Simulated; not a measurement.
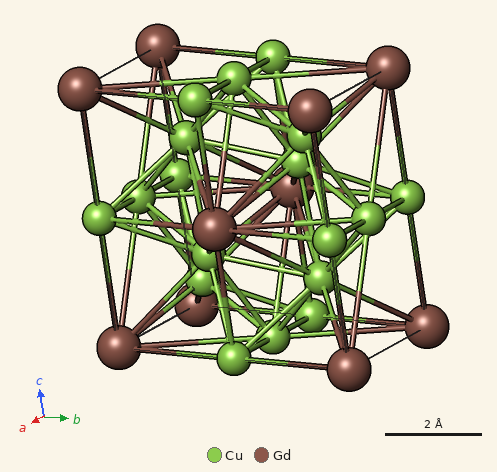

An orthographic ball-and-stick view of the structure, slightly off an axis. The box is the cell (the run's own, in a reduced setting); atoms on or close to its faces, edges and corners are drawn wherever they repeat.

```xyz
12
Lattice="2.5176 -4.3606 0.0000 -2.5176 -4.3606 4.1013 -2.5176 -4.3606 -4.1013" Properties=species:S:1:pos:R:3 pbc="T T T"
Cu   -2.5178  -10.1746    0.0000
Cu   -0.0003   -5.8140    0.0000
Cu   -2.5178   -7.2678    0.0000
Cu   -0.0003   -2.9072    0.0000
Cu    0.0000   -4.3606    2.0507
Cu    0.0000   -4.3606   -2.0507
Cu   -1.2588   -2.1803    2.0507
Cu   -1.2588   -2.1803   -2.0507
Cu   -1.2588   -6.5409   -2.0507
Cu   -1.2588   -6.5409    2.0507
Gd    0.0000    0.0000    0.0000
Gd   -2.5176   -4.3606    0.0000
```

The calculation: DFT, PAW plane waves, PBE, with a basis cut at 420 eV, k-points about 0.36 Å⁻¹ apart, Fermi-Dirac smearing of 0.1 eV, collinear spins.

### Which magnetic order comes out?

In the lowest state found: ferromagnetic (within this cell). Site moments: 2 Gd +7.0 μB. The net spin moment of the whole cell is 14.6 μB, including what lies between the atoms and on sites without an arrow.

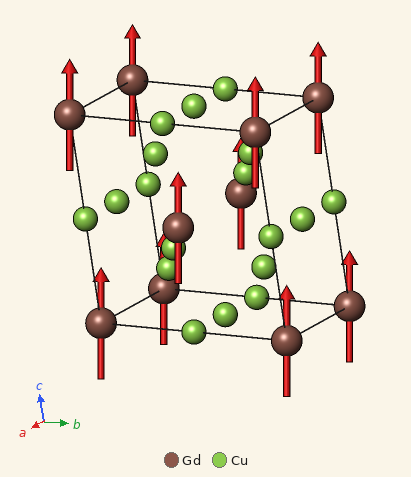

Arrows are the site magnetic moments above 0.25 μB; longer means larger, and red and blue are up and down (without spin-orbit coupling the axis itself is arbitrary).

The structure is a structure as deposited in the Crystallography Open Database; no relaxation was done. It was the input of a calculation with the program.

The run behind this (12 atoms in its input) needed 7.8 min (wall time) on 2 threads (processor not recorded). The program was a development build.
